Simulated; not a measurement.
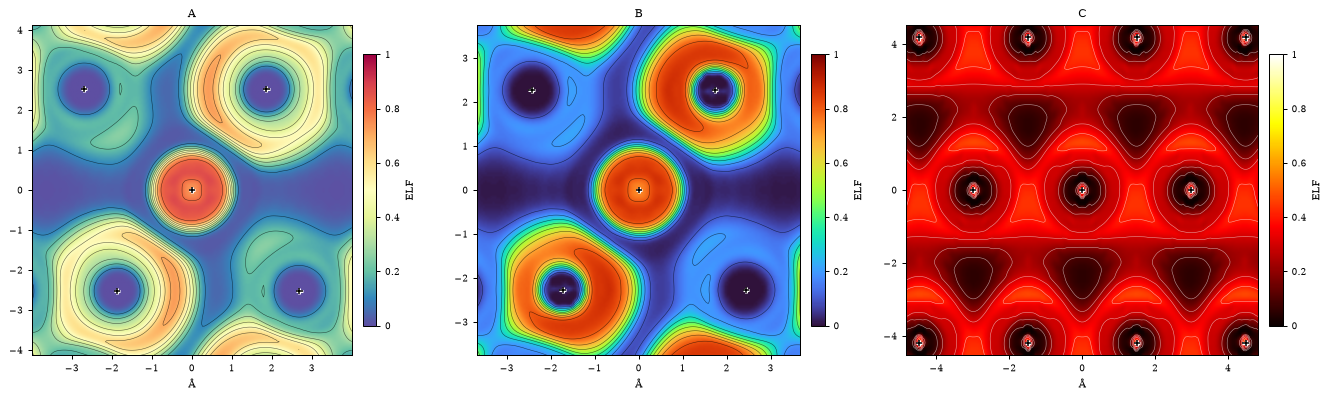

The electron localisation function of 3 systems, each on a plane through atoms (crosses mark nuclei in the plane).

Method: DFT r2SCAN, scalar-relativistic, plane waves, PAW.

System 1: CaZn₂P₂, the (110) plane of the conventional cell. Space group P-3m1; changed on purpose from its base cell (volume × 0.94, shape and atoms relaxed); computed pressure about 5 GPa in this cell.

System 2: Ga, the (001) plane of the conventional cell. Space group Cmcm; changed on purpose from its base cell (strain +0.030 along x and y, +0.030 along z, atoms carried along); computed pressure about −5 GPa in this cell.

System 3: CaZn₂Sb₂, the (110) plane of the conventional cell. Space group P-3m1; computed pressure about 3 GPa in this cell.

Question: Match each panel to its system.

Answer: Panel A is system 3, CaZn₂Sb₂: the plane holds Ca, Zn and Sb. Ca–Sb (3.14 Å): the ELF peaks at about 0.65 in the valence shell of Sb, 1.4 Å from its nucleus, and is about 0.45 at the midpoint. Panel B is system 1, CaZn₂P₂: the plane holds Ca, Zn and P. Ca–P (2.86 Å): the ELF peaks at about 0.85 in the valence shell of P, 0.9 Å from its nucleus, and is about 0.30 at the midpoint. Panel C is system 2, Ga: the plane holds Ga.

Time and hardware: 3 timed runs behind this (inputs of 2 to 5 atoms) took 87 s to 6.1 min of wall time each, on one thread of Arm Neoverse V1. For example: r2SCAN single point (2 atoms), 87 s; r2SCAN fixed-volume relaxation (5 atoms), 1.9 min. Each time covers all that its run computed. The hosts were shared, and the program was a development build.
